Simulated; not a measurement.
**Run report: TiSi, single-point calculation (part 1 of 2)**

The run: single-point calculation of TiSi (slab, 28 atoms in the cell). Method and program: DFT PBE, scalar-relativistic, plane waves, PAW, no spin polarisation.

The structure derives from an entry of the Crystallography Open Database. It belongs to a series of runs on one base structure; here: (1 0 0) slab cut from the bulk. Figures and captions count atoms from 1; the log counts them from 0 in places.

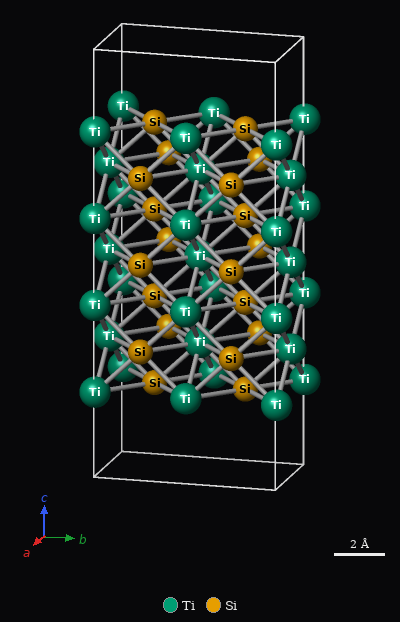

Figure 1. The input geometry (ball-and-stick view of the cell of the calculation, with the vacuum cut short, seen slightly off an axis). An atom can appear more than once, as a periodic image.

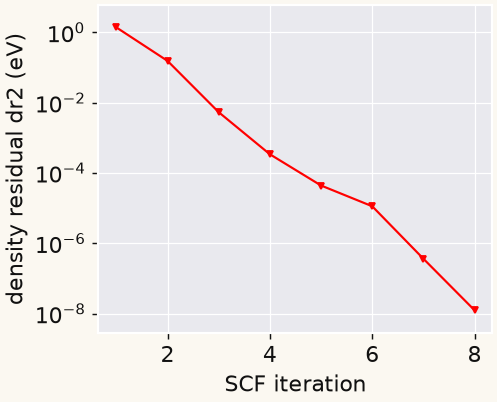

Figure 2. Convergence of the self-consistent field: density residual dr2 against the SCF iteration. The residual falls at every step.

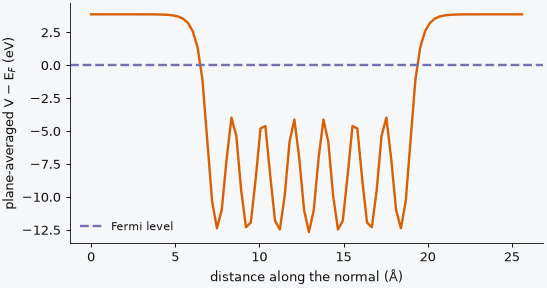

Figure 3. Plane average of the electrostatic potential energy of an electron across the cell, from the Fermi level. The vacuum level lies 3.87 eV above the Fermi level.

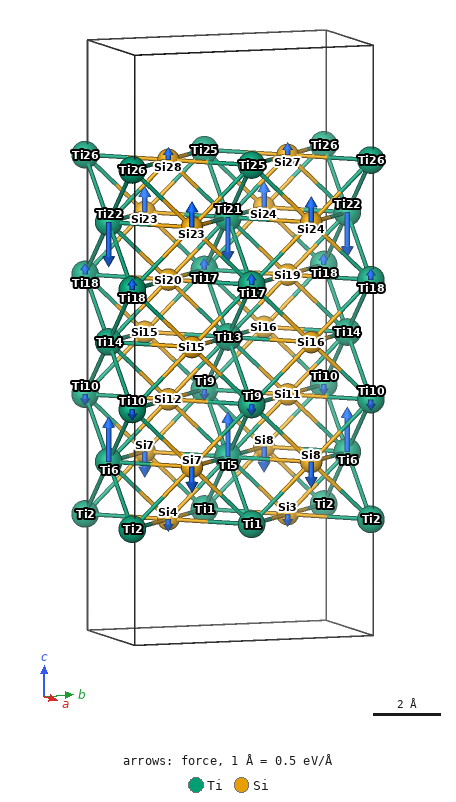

Figure 4. Forces on the atoms as blue arrows (ball-and-stick view of the cell of the calculation, with the vacuum cut short, seen slightly off an axis; atoms are numbered from 1 in the order of the input); the smallest are left out. The largest act on Ti5, Ti6, Ti21, Ti22 (0.69 eV/Å); Si7, Si8, Si23, Si24 (0.40 eV/Å). The geometry is not a stationary point of this energy.

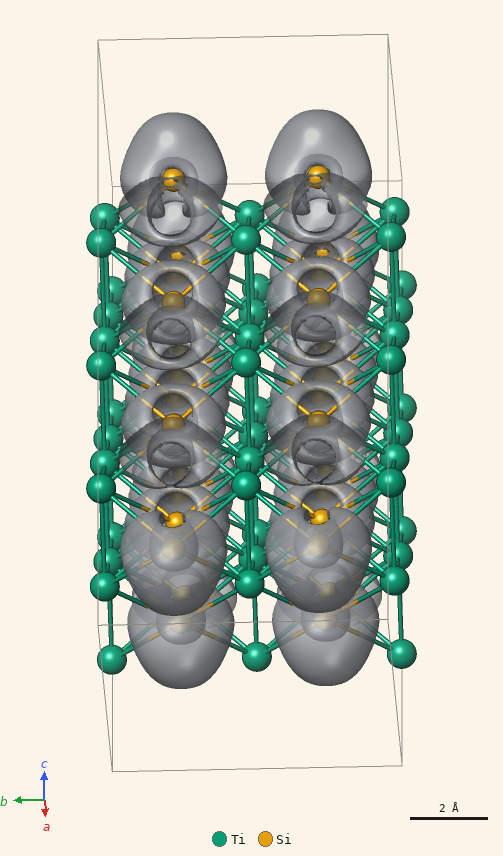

Figure 5. Isosurface of the ELF at 0.65 (grey), seen at an oblique angle. Only the valence region is drawn (cores and ρ < 0.01 e/Å³ removed). Sticks mark near contacts. Profiles from the grid: Ti–Si (2.63 Å): the ELF is about 0.35 at the midpoint. Ti–Ti (2.78 Å): the ELF is about 0.30 at the midpoint (no shared electron pair). The plotted fields are those of the smooth pseudo-waves, so they aren't physical inside the PAW spheres.

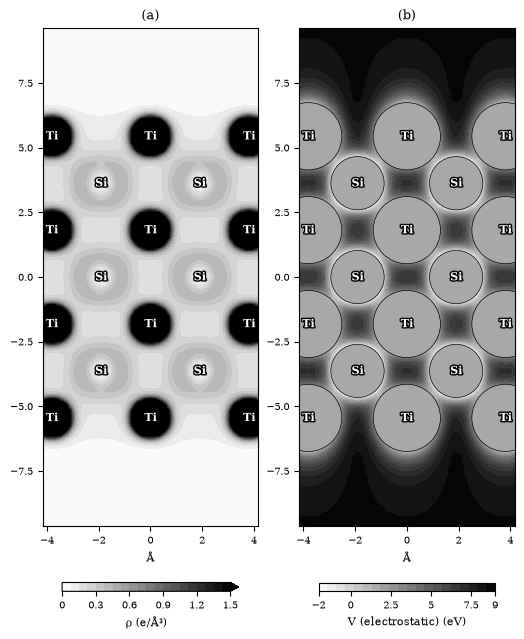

Figure 6. (a) valence electron density; (b) electrostatic potential (local pseudopotential plus Hartree) felt by an electron on the (100) plane of the calculation cell, a cut from vacuum to vacuum. Grey discs, where drawn, cover atomic cores. Atoms in the plane: Ti and Si. Ti–Si (2.63 Å): the density is about 0.28 e/Å³ at the midpoint. The density dies away to nearly zero in the vacuum.

These pictures come from the run below.

**The input**
```yaml
crystal:
  lattice:
    - [4.2237166427, 0.0, 0.0]
    - [0.0, 7.6277289053, 0.0]
    - [0.0, 0.0, 25.8890084594]
  atoms:
    - { symbol: Ti, position: [0.9492506857, 0.5, 0.2896982328] }
    - { symbol: Ti, position: [0.9492505739, 0.0, 0.2896982328] }
    - { symbol: Si, position: [0.4492499092, 0.7499985132, 0.2896982328] }
    - { symbol: Si, position: [0.4492499092, 0.2500014868, 0.2896982328] }
    - { symbol: Ti, position: [0.4492485376, 0.5, 0.3597988219] }
    - { symbol: Ti, position: [0.4492504876, 0.0, 0.3597988219] }
    - { symbol: Si, position: [0.9492499485, 0.2500013669, 0.3597988219] }
    - { symbol: Si, position: [0.9492499485, 0.7499986331, 0.3597988219] }
    - { symbol: Ti, position: [0.9492506857, 0.5, 0.4298994109] }
    - { symbol: Ti, position: [0.9492505739, 0.0, 0.4298994109] }
    - { symbol: Si, position: [0.4492499092, 0.7499985132, 0.4298994109] }
    - { symbol: Si, position: [0.4492499092, 0.2500014868, 0.4298994109] }
    - { symbol: Ti, position: [0.4492485376, 0.5, 0.5] }
    - { symbol: Ti, position: [0.4492504876, 0.0, 0.5] }
    - { symbol: Si, position: [0.9492499485, 0.2500013669, 0.5] }
    - { symbol: Si, position: [0.9492499485, 0.7499986331, 0.5] }
    - { symbol: Ti, position: [0.9492506857, 0.5, 0.5701005891] }
    - { symbol: Ti, position: [0.9492505739, 0.0, 0.5701005891] }
    - { symbol: Si, position: [0.4492499092, 0.7499985132, 0.5701005891] }
    - { symbol: Si, position: [0.4492499092, 0.2500014868, 0.5701005891] }
    - { symbol: Ti, position: [0.4492485376, 0.5, 0.6402011781] }
    - { symbol: Ti, position: [0.4492504876, 0.0, 0.6402011781] }
    - { symbol: Si, position: [0.9492499485, 0.2500013669, 0.6402011781] }
    - { symbol: Si, position: [0.9492499485, 0.7499986331, 0.6402011781] }
    - { symbol: Ti, position: [0.9492506857, 0.5, 0.7103017672] }
    - { symbol: Ti, position: [0.9492505739, 0.0, 0.7103017672] }
    - { symbol: Si, position: [0.4492499092, 0.7499985132, 0.7103017672] }
    - { symbol: Si, position: [0.4492499092, 0.2500014868, 0.7103017672] }
basis:
  ecutwfc: 420
kpoints:
  mp_grid: { grid: [8, 5, 1] }
hamiltonian:
  xc: pbe
scf:
  occupations: { method: gaussian, width: 0.1 }
output:
  forces: true
  stress: true
  eigenvalues: true
  write_density: true
  write_potential: true
  elf: true
  volumetric_format: npy
efield:
  axis: 3
  dipole_correction: true
  ramp_width: 0.04
```

Run as:
```bash
dft run input.yaml --threads 4 --pin off --max-ram 10240MiB --backend cpu --events-out ev --progress --plain --runs-dir out
```

**The program's output**
```
Warning: the atoms were moved onto the symmetric positions of the space group found under crystal.symmetry.tolerance 1.0e-5 (fractional; no operation is sought that the atoms, as they stand in a round, miss by more than twice it, and no atom is moved by as much as it), and the run uses the moved positions. Before a round's move an operation carried an atom to 2.27e-5 Å from where it should land, the largest such distance. Atom 2 (counting from 0) moved farthest, by 1.14e-5 Å; the longest move in fractions of the cell, of whichever atom, is 0.15 of the tolerance, in 1 round. To run the atoms as typed, lower crystal.symmetry.tolerance until the operations that they miss are no longer found, or set crystal.symmetry.detect: false (a key that needs symmetry detection or time reversal refuses this as the deck is read). The positions used, in the order of the run's atom list: position: [0.9492500385214286, 0.5, 0.2896982328]; position: [0.9492500385214286, 0.0, 0.2896982328]; position: [0.4492500385214286, 0.75, 0.2896982328]; position: [0.4492500385214286, 0.25, 0.2896982328]; position: [0.4492500385214286, 0.5, 0.3597988219]; position: [0.4492500385214286, 0.0, 0.3597988219]; position: [0.9492500385214286, 0.25000000000000006, 0.3597988219]; position: [0.9492500385214286, 0.75, 0.3597988219]; position: [0.9492500385214286, 0.5, 0.4298994109]; position: [0.9492500385214286, 0.0, 0.4298994109]; position: [0.4492500385214286, 0.75, 0.4298994109]; position: [0.4492500385214286, 0.25, 0.4298994109]; position: [0.4492500385214286, 0.5, 0.5]; position: [0.4492500385214286, 0.0, 0.5]; position: [0.9492500385214286, 0.25000000000000006, 0.5]; position: [0.9492500385214286, 0.75, 0.5]; position: [0.9492500385214286, 0.5, 0.5701005891]; position: [0.9492500385214286, 0.0, 0.5701005891]; position: [0.4492500385214286, 0.75, 0.5701005891]; position: [0.4492500385214286, 0.25, 0.5701005891]; position: [0.4492500385214286, 0.5, 0.6402011781]; position: [0.4492500385214286, 0.0, 0.6402011781]; position: [0.9492500385214286, 0.25000000000000006, 0.6402011781]; position: [0.9492500385214286, 0.75, 0.6402011781]; position: [0.9492500385214286, 0.5, 0.7103017672]; position: [0.9492500385214286, 0.0, 0.7103017672]; position: [0.4492500385214286, 0.75, 0.7103017672]; position: [0.4492500385214286, 0.25, 0.7103017672];
Engine: dft, aarch64-unknown-linux-gnu
Pseudopotentials: kind: paw
Pseudopotential: Ti, paw, valence charge 12, recommended cutoff 420 eV (normal), Ti.paw
Pseudopotential: Si, paw, valence charge 4, recommended cutoff 420 eV (normal), Si.paw
Functional definition: PBE
  parameter kappa = 0.804
  parameter beta = 0.06672455060314922
  exchange = pbe_x(kappa = kappa, mu = beta*pi^2/3)
  correlation = pbe_c(beta = beta)
Crystal: 28 atoms, lattice volume = 834.076 Å³
Basis set: ecut = 420 eV, 16265 PW (Γ), exchange–correlation on 60×108×360 points (8 copies of the dense FFT grid, shifted against one another)
Bands: 140, of which v1, the nominal top of the filled ones, is band 112 counted from 1 (111 counted from 0)
Symmetry: 8 space group operations
k-points: 15 of 40
Non-local potential: Ti, projectors of the file, l = 0: 3, l = 1: 2, l = 2: 3, l = 3: 1
Non-local potential: Si, projectors of the file, l = 0: 2, l = 1: 2, l = 2: 2
PAW form: soft (Blöchl's): semilocal exchange-correlation on the pseudo side does not see the compensation charge
PAW one-centre angular grid: Ti, 590 points (default); XC on 64 Gauss nodes
PAW one-centre angular grid: Si, 110 points (default); XC on 64 Gauss nodes
Initial density: superposition of atomic densities (neutral atoms: chi_scale 0, normalization atom), corrected by the library's trained network
Initial wavefunctions: pseudopotential atomic-orbital guess
Functional: x = pbe(κ = 0.804, μ = 0.2195149727645171), c = pbe(β = 0.06672455060314922)
```

The PBE single point behind this (28 atoms in its input) took 94 s on 4 threads of Arm Neoverse V2, with a peak memory of 3 GiB. The host was shared, and the program was a development build.
